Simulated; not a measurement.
System: AlN, space group F-43m (No. 216).

Structure:
```yaml
crystal:
  lattice:
    - [0.00000, 2.18490, 2.18490]
    - [2.18490, 0.00000, 2.18490]
    - [2.18490, 2.18490, 0.00000]
  atoms:
    - { symbol: Al, position: [0.00000, 0.00000, 0.00000] }
    - { symbol: N, position: [0.75000, 0.75000, 0.75000] }
```

How it was computed, with an electronic-structure code: homogeneous strain of a crystal along one Voigt pattern with engineering shear, fractional coordinates fixed, by plane-wave density functional theory with PAW datasets, free energies less that of the undisturbed cell; scalar-relativistic. Level: r2SCAN, no spin polarisation.

wave cutoff 500 eV; k mesh 10×10×10; occupations Gaussian; smearing width 0.05 eV; k shift (0, 0, 0) (mesh steps); start relaxed; strain pattern (0, 0, 0, 0, 0, 1) (xx yy zz yz xz xy with engineering shear).

The points at strain −0.03, −0.01, 0.02 and 0.04 follow from computed ones by symmetry.

Predict the energy change against strain. The strain takes the values −0.040, −0.030, −0.020, −0.010, 0.000, 0.005, 0.010, 0.015, 0.020, 0.025, 0.030, 0.035, 0.040.

The energy change is 12.23 meV/atom at strain −0.040 and 12.23 meV/atom at 0.040; the lowest computed point is at strain 0.000 (0.00 meV/atom). The slope of stress against strain at the start, which at zero pressure is the clamped-ion constant C66, is 234 GPa. The tensile stress at start is 0 GPa.

| strain | energy change (meV/atom) |
| --- | --- |
| −0.040 | 12.23 |
| −0.030 | 6.88 |
| −0.020 | 3.06 |
| −0.010 | 0.76 |
| 0.000 | 0.00 |
| 0.005 | 0.19 |
| 0.010 | 0.76 |
| 0.015 | 1.72 |
| 0.020 | 3.06 |
| 0.025 | 4.77 |
| 0.030 | 6.88 |
| 0.035 | 9.36 |
| 0.040 | 12.23 |

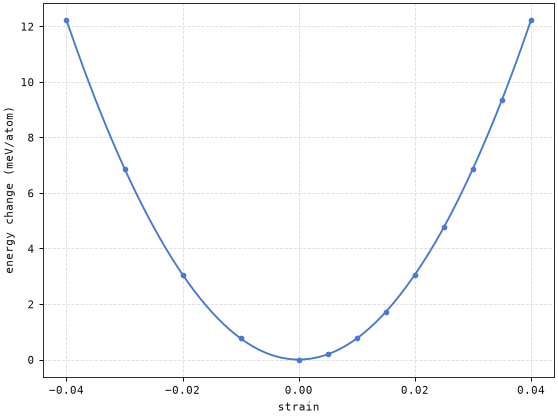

Run times: 9 of the runs behind this (r2SCAN single point; inputs of 2 atoms) took 1.4 to 15 s of wall time each (median 12 s), on 1 to 2 threads of Intel Xeon at 2.5 GHz (Skylake/Cascade Lake) or virtual AMD Turin (Zen 5). Launch command of the longest: `dft run input.yaml --threads 1 --pin off --max-ram 2560MiB --backend cpu --events-out ev --progress --plain --runs-dir out`. The hosts were shared with other jobs. The program was a development build.
